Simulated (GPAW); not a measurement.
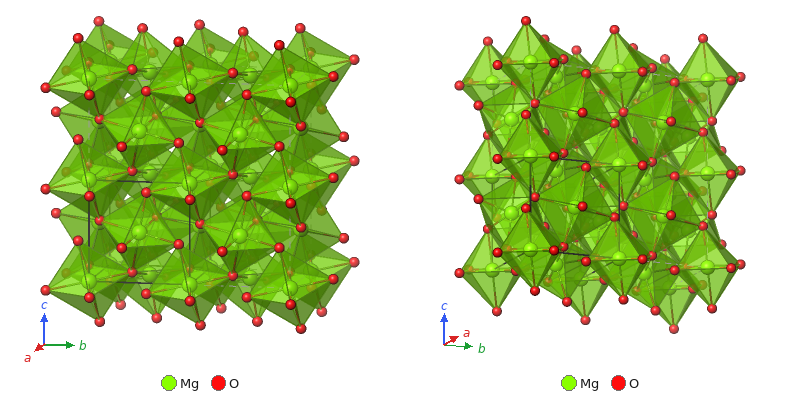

Polyhedra are drawn about Mg (bonds: Mg–O below 2.3 Å); other atoms are plain spheres. Two views of the same piece.

MgO₂ (space group Pa-3, No. 205): a cell listed in the Materials Project, as set up for an electronic-structure calculation.

Q: What figure surrounds each Mg atom, and what does it share with the other drawn polyhedra?

A: Mg: MgO6 octahedron, sharing corners with twelve neighbours.

Q: What is the connectivity of the polyhedra: isolated, groups, chains, layers or framework?

A: They form a three-dimensional framework of corner-sharing octahedra.

Cost: the PBE single point behind this (12 atoms in its input) took 3 min of wall time on one thread of Intel Xeon Platinum 8559C (Emerald Rapids). The host was shared with other jobs, which can slow a run.
